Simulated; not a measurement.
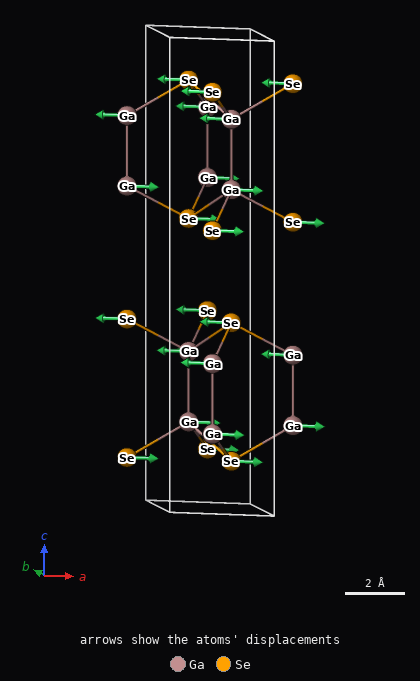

Normal modes of crystalline GaSe, space group P6₃/mmc (No. 194), at the zone centre. The optical levels lie at 13 (×2), 22, 54 (×2), 55 (×2), 125, 127, 204 (×4), 209 (×4), 236, 242, 304 (×2) cm⁻¹. One mode is drawn. The green arrows are the displacements of the atoms (eigenvector over the root of the mass), of arbitrary overall length and sign. Style: ball-and-stick. Shown: the cell of the calculation, slightly off an axis.

Theory: DFT PBEsol, scalar-relativistic, plane waves, PAW. Set-up: plane-wave cutoff 420 eV; k-point mesh 12 × 12 × 2; occupations fixed; no spin polarisation.

Frequencies are those without the non-analytic (LO–TO) term.

**To which level does it belong?**

The level at 55 cm⁻¹. This is the E₁g mode (doubly degenerate; one member of the set is drawn), optical level 4 of 11, counted from below (close levels taken together), Raman-active by symmetry. All motion is along a; atoms of one kind move against one another, with no net shift of any sublattice; the Ga–Ga, Ga–Se bond lengths don't change to first order, so for these it is a bending, tilting or sliding motion; the kinetic energy is shared as Se 53 %, Ga 47 %.

Cost: the PBEsol phonon run behind this took 15 min of wall time on 2 threads of Arm Neoverse V2, with a peak memory of 4.5 GiB. The command was `dft run input.yaml --threads 2 --pin off --max-ram 7168MiB --backend cpu --events-out ev --progress --plain --runs-dir out`. The host was shared, so the time is rough. The program was a development build.
